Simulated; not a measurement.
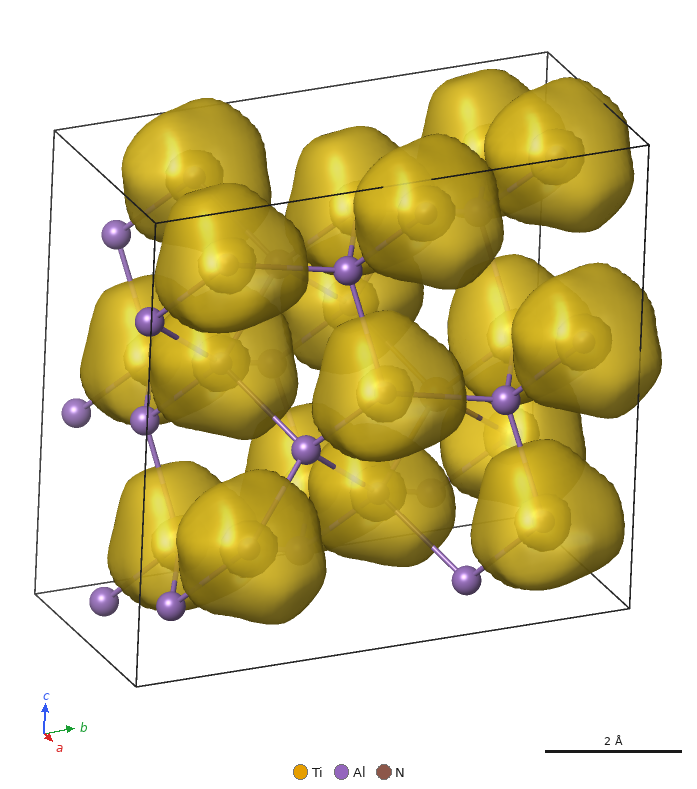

TiAl17N18 (cell charge +1, with a compensating background) (cell with a defect). Isosurface of the electron localisation function at 0.65 (yellow), seen slightly off an axis. Core shells and regions of very low density are left out. Sticks mark near contacts.

Computed without spin polarisation.

Theory: DFT PBE, scalar-relativistic, plane waves, PAW.

Core electrons are frozen (PAW), and the valence fields are smoothed inside the atomic spheres.

### Describe the localisation domains.

The ELF exceeds this value in 18 regions on N in which the atom's valence shell and bonds are merged, counted in one cell of 36 atoms. Any copies at cell faces, edges or corners count once. Along the contacts the grid gives the following. Al–N (1.89 Å): the ELF peaks at about 0.90 between the atoms (a shared but strongly polarised pair). Ti–N (1.92 Å): the ELF peaks at about 0.85 in the valence shell of N, 0.6 Å from its nucleus, and is about 0.35 at the midpoint.

### Does the calculation give a band gap?

It is gapped, with a Kohn–Sham gap of 3.6 eV on the k-point mesh (the band edges may lie off the mesh, which would make the gap smaller).

The PBE relaxation behind this (36 atoms in its input) took 6.1 s (wall time) on 8 threads of Intel Xeon Platinum 8488C (Sapphire Rapids), with a peak memory of 0.85 GiB. Launch command: `dft run input.yaml --threads 8 --pin off --max-ram 16384MiB --backend cpu --events-out ev --progress --plain --runs-dir out`. The host was shared, so the time is rough. The program was a development build.
